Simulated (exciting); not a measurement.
# Sc: 7 runs along one coordinate

System: Sc (Fm-3m, 1 atom in the cell).
Method: Kohn-Sham DFT of a periodic cell, PBEsol, all-electron LAPW+lo, shipped species files, no spin polarisation (exciting sodium).

The 7 runs differ only in the geometry, by an even scaling of the cell at fixed fractional positions. The structure derives from an entry of the Crystallography Open Database.

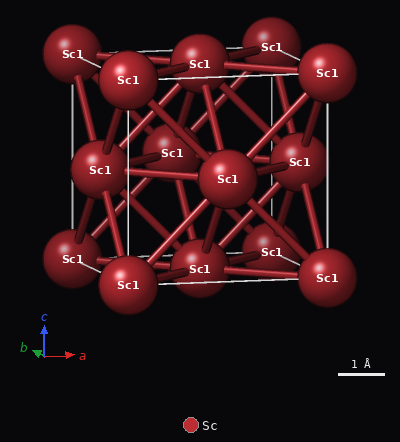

Figure 1. The structure of run 4 (ball-and-stick view of the cell 4 times as large as that of the calculation, set on its symmetry axes, seen slightly off an axis; atoms are numbered from 1 in the order of the input).

## Input of run 4
```
<input>
  <title>Sc</title>
  <structure speciespath="./" tshift="false">
    <crystal scale="1">
      <basevect>0.000000000000 4.270781041654 4.270781041654</basevect>
      <basevect>4.270781041654 0.000000000000 4.270781041654</basevect>
      <basevect>4.270781041654 4.270781041654 0.000000000000</basevect>
    </crystal>
    <species speciesfile="Sc.xml" rmt="2">
      <atom coord="0.000000000000 0.000000000000 0.000000000000"/>
    </species>
  </structure>
  <groundstate do="fromscratch" ngridk="10 10 10" rgkmax="9" gmaxvr="14" lmaxapw="10" lmaxmat="10" lmaxvr="8" xctype="GGA_PBE_SOL" stype="Fermi Dirac" swidth="0.00183747" nempty="12" ValenceRelativity="iora*" epsengy="1e-05" epspot="1e-05" maxscl="60" tforce="true" outputlevel="normal"/>
</input>
```

Command:
```bash
OMP_NUM_THREADS=1 exciting_smp
```

Lattice vectors (Å) and fractional positions of run 4:
```
   0.000000    2.260000    2.260000
   2.260000    0.000000    2.260000
   2.260000    2.260000    0.000000
Sc  0.000000  0.000000  0.000000
```

Run 5 has the same physical settings and fractional positions; its lattice vectors (Å) are:
```
   0.000000    2.274967    2.274967
   2.274967    0.000000    2.274967
   2.274967    2.274967    0.000000
```

## Results, with one run withheld

| run | volume per atom (Å³) | free energy per atom, from the lowest run given (meV) |
| --- | --- | --- |
| 1 | 21.701 | 28.55 |
| 2 | 22.163 | 15.59 |
| 3 | 22.625 | 6.50 |
| 4 | 23.086 | 1.10 |
| 5 | 23.548 | ? |
| 6 | 24.010 | 0.00 |
| 7 | 24.472 | 3.90 |

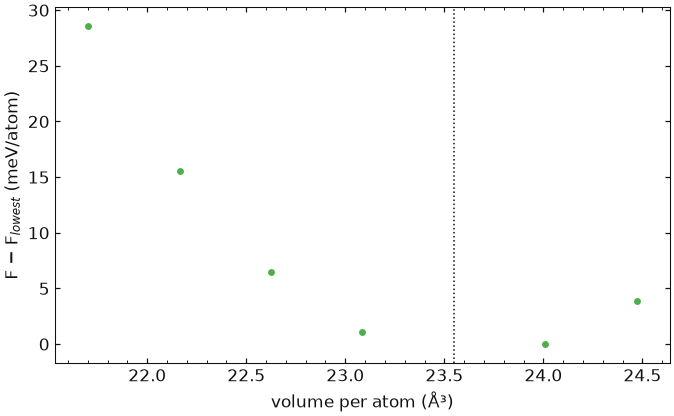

Figure 2. Free energy per atom of the runs given; the dotted line marks run 5.

Estimate the energy of run 5 from the others.

A cubic polynomial in V^(−2/3) (the Birch–Murnaghan form), fitted to the 6 runs given, misses them by at most 0.02 meV per atom. With x = V^(−2/3) − 0.12374 Å⁻², it reads F = 2.0895 + 2742.4 x + 5.9293e+05 x² − 2.7318e+06 x³ (meV per atom). At run 5 it gives −1.01 meV per atom, and the run itself gives −1.03. The fit has its minimum at 23.623 Å³ per atom, where V d²F/dV² gives 54.4 GPa: the bulk modulus at this level, since symmetry fixes the shape and the positions.

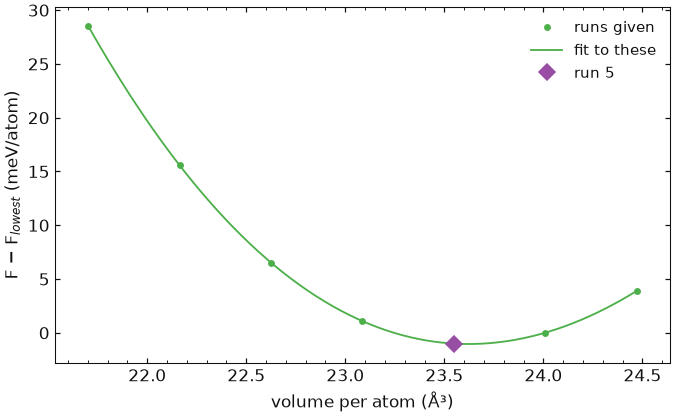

Figure 3. The fit and the withheld run.

## Some lines of the output (run 5)
```
[...]
 Total energy                               :      -763.32938680
 Fermi energy                               :         0.26000996
 DOS at Fermi energy (states/Ha/cell)       :        54.89431094
 Absolute change in total energy   (target) :  0.228244E-03  ( 0.100000E-04)
 Total energy                               :      -763.32938295
 Fermi energy                               :         0.26000997
 DOS at Fermi energy (states/Ha/cell)       :        54.89430153
 Absolute change in total energy   (target) :  0.385030E-05  ( 0.100000E-04)
 Total energy                               :      -763.32937899
 Fermi energy                               :         0.26000999
 DOS at Fermi energy (states/Ha/cell)       :        54.89430793
 Absolute change in total energy   (target) :  0.396851E-05  ( 0.100000E-04)
 Total energy                               :      -763.32937963
 DOS at Fermi energy (states/Ha/cell)       :        54.89430974
```

Wall time of the runs: PBEsol equation of state (6 runs), 32 to 37 s each; PBEsol single point, 36 s. They ran on one thread of Arm Neoverse V1. The times give a sense of scale, and aren't a controlled comparison. The hosts were shared with other jobs, which can slow a run.
